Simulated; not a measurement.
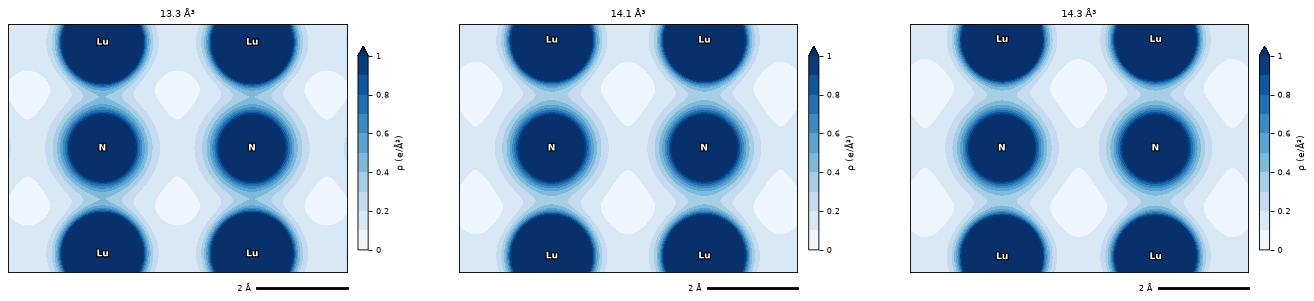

LuN. The valence charge density (pseudo) of cells scaled evenly to different volumes (given per atom above each panel), on the (011̄) plane of each (indices in the axes of the cell below), at one length scale and on one colour scale.

Method: Kohn-Sham DFT of a periodic cell, PBEsol, built-in PAW.

In a PAW calculation such maps are meaningful between the atoms, not at the nuclei.

The largest cell:

```
CELL_PARAMETERS angstrom
0.00000 2.42974 2.42974
2.42974 0.00000 2.42974
2.42974 2.42974 0.00000
ATOMIC_POSITIONS crystal
Lu 0.00000 0.00000 0.00000
N 0.50000 0.50000 0.50000
```

| volume (Å³/atom) | Lu–N contact in the plane (Å) | ρ at its midpoint (e/Å³) | pressure (GPa) | 
| --- | --- | --- | --- |
| 13.26 | 2.367 | 0.406 | −3.6 | 
| 13.53 | 2.383 | ? | ? | 
| 14.07 | 2.414 | 0.368 | −12.5 | 
| 14.34 | 2.430 | 0.357 | −14.9 | 

### Estimate the missing row, and compare with the calculation.

Over the known rows ln ρ falls by 2.05 per Å of Lu–N distance (a least-squares line), which gives 0.393 e/Å³ at 2.383 Å; the calculation gives 0.393 e/Å³. For the pressure, a straight line in volume between the neighbouring rows gives −6.6 GPa; the calculation gives −6.9, lower because pressure rises ever faster on compression.

Cost: 4 timed runs behind this (PBEsol single point; inputs of 2 atoms) needed 2.2 to 2.7 s of wall time each, on one thread of Intel Xeon at 2.3 GHz. Launch command: `dft run input.yaml --threads 1 --pin off --max-ram 3584MiB --backend cpu --events-out ev --progress --plain --runs-dir out`. The hosts were shared with other jobs. The program was a development build.
